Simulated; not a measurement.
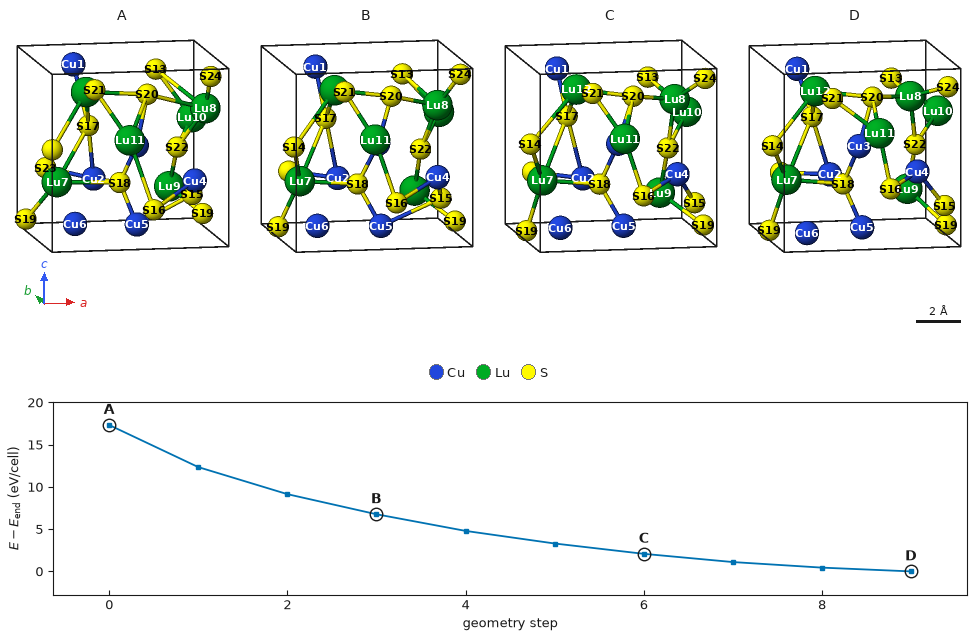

Frames of a relaxation of an amorphous cell of composition LuCuS$_{2}$ (coarse preliminary run), marked on the history of the run. The picture is a ball-and-stick view of the cell of the calculation, seen slightly off an axis.

All numbers below come from an electronic-structure code, DFT PBE, scalar-relativistic, plane waves, PAW.

Input
```yaml
crystal:
  lattice:
    - [8.3262181896, 0.0, 0.0]
    - [0.0, 8.3262181896, 0.0]
    - [0.0, 0.0, 8.3262181896]
  atoms:
    - { symbol: Cu, position: [0.289935228, 0.8568775562, 0.9104479407] }
    - { symbol: Cu, position: [0.4044520279, 0.8581999394, 0.2643268833] }
    - { symbol: Cu, position: [0.5684568226, 0.4504444692, 0.5104767461] }
    - { symbol: Cu, position: [0.850508795, 0.2183208056, 0.3415079778] }
    - { symbol: Cu, position: [0.576511496, 0.4892811693, 0.0597929992] }
    - { symbol: Cu, position: [0.1830238901, 0.2677544908, 0.1105461827] }
    - { symbol: Lu, position: [0.1409877495, 0.577109775, 0.297607535] }
    - { symbol: Lu, position: [0.9832210415, 0.5864582596, 0.6850450637] }
    - { symbol: Lu, position: [0.8485328207, 0.9367009275, 0.1941150634] }
    - { symbol: Lu, position: [0.9743011326, 0.9293031494, 0.5799392698] }
    - { symbol: Lu, position: [0.4662682975, 0.134352086, 0.5927493615] }
    - { symbol: Lu, position: [0.2875146072, 0.4805111234, 0.8149068652] }
    - { symbol: S, position: [0.7739025121, 0.9436589361, 0.854460669] }
    - { symbol: S, position: [0.0421695523, 0.2045412174, 0.5419592114] }
    - { symbol: S, position: [0.8789399432, 0.4383627485, 0.2268874228] }
    - { symbol: S, position: [0.5844219007, 0.0385672059, 0.2139704015] }
    - { symbol: S, position: [0.3581540698, 0.7692508814, 0.5779196095] }
    - { symbol: S, position: [0.4892309454, 0.5360913988, 0.290611269] }
    - { symbol: S, position: [0.9968008568, 0.7325773034, 0.0692385964] }
    - { symbol: S, position: [0.6356452046, 0.4887058609, 0.7900195636] }
    - { symbol: S, position: [0.2796959721, 0.1918728527, 0.8738787748] }
    - { symbol: S, position: [0.8562009521, 0.7482419732, 0.4446716152] }
    - { symbol: S, position: [0.152882211, 0.9556317578, 0.3180426627] }
    - { symbol: S, position: [0.9790525021, 0.4083093834, 0.8921305002] }
basis:
  ecutwfc: 420
kpoints:
  mp_grid: { grid: [1, 1, 1] }
hamiltonian:
  xc: pbe
scf:
  occupations: { method: gaussian, width: 0.1 }
  convergence: { dr2_threshold: 0.0001 }
output:
  forces: true
  stress: false
  eigenvalues: true
relax:
  adjacent_minimum: "off"
  f_tol: 0.3
  max_steps: 10
```

Command:
```bash
dft run input.yaml --threads 8 --pin off --max-ram 14336MiB --backend cpu --events-out ev --progress --plain --runs-dir out
```

What happens along the run?

The relaxation stopped without meeting its thresholds, so the last structure isn't shown to be converged. It used up its limit of 10 steps. The energy falls by 17.335 eV per cell of the calculation in 9 geometry steps. Largest force component: 5.5 eV/Å at the start, 0.31 eV/Å at the end. The largest move is that of Lu8, 1.37 Å roughly along [−3 1 1]. Largest moves by element: Lu 1.37 Å, S 1.25 Å, Cu 0.79 Å. The cell stays as it was. Near-neighbour distances that change, for instance: Lu10–S21 4.152 → 2.905 Å, Lu10–S24 4.761 → 3.557 Å, Cu5–S15 2.908 → 4.100 Å, Lu11–S13 3.719 → 2.591 Å. New near contacts form: Lu10–S21 (4.15 → 2.91 Å), Lu12–S19 (3.84 → 2.92 Å), Lu7–S14 (3.80 → 2.99 Å), Lu9–S15 (4.19 → 3.46 Å). Bond angles that change, for instance: S14–Lu10–S17 98.7° → 145.2°, S19–Lu8–S20 82.1° → 124.7°, S22–Lu8–S24 154.6° → 119.5°. From step 0 to 3: Lu8 moves most (0.58 Å), energy −10.569 eV per cell of the calculation. From step 3 to 6: S14 moves most (0.57 Å), energy −4.685 eV per cell of the calculation. From step 6 to 9: Lu11 moves most (0.57 Å), energy −2.081 eV per cell of the calculation.

| step | E − E(0), meV/atom | largest force component, eV/Å |
| --- | --- | --- |
| 0 | 0.00 | 5.5133 |
| 1 | -207.71 | 2.4540 |
| 2 | -341.19 | 2.1943 |
| 3 | -440.36 | 1.7067 |
| 4 | -522.49 | 1.5653 |
| 5 | -584.66 | 1.2137 |
| 6 | -635.57 | 0.7647 |
| 7 | -676.18 | 0.7462 |
| 8 | -703.65 | 0.5815 |
| 9 | -722.29 | 0.3076 |

Limits of the set-up: the periodic images lie only 8.3 Å apart, so the values are limited by the cell's size.

Timing: the PBE relaxation behind this (24 atoms in its input) lasted 27 s of wall time on 8 threads of Arm Neoverse V1, with a peak memory of 0.78 GiB. The host was shared, so the time is rough. The program was a development build.
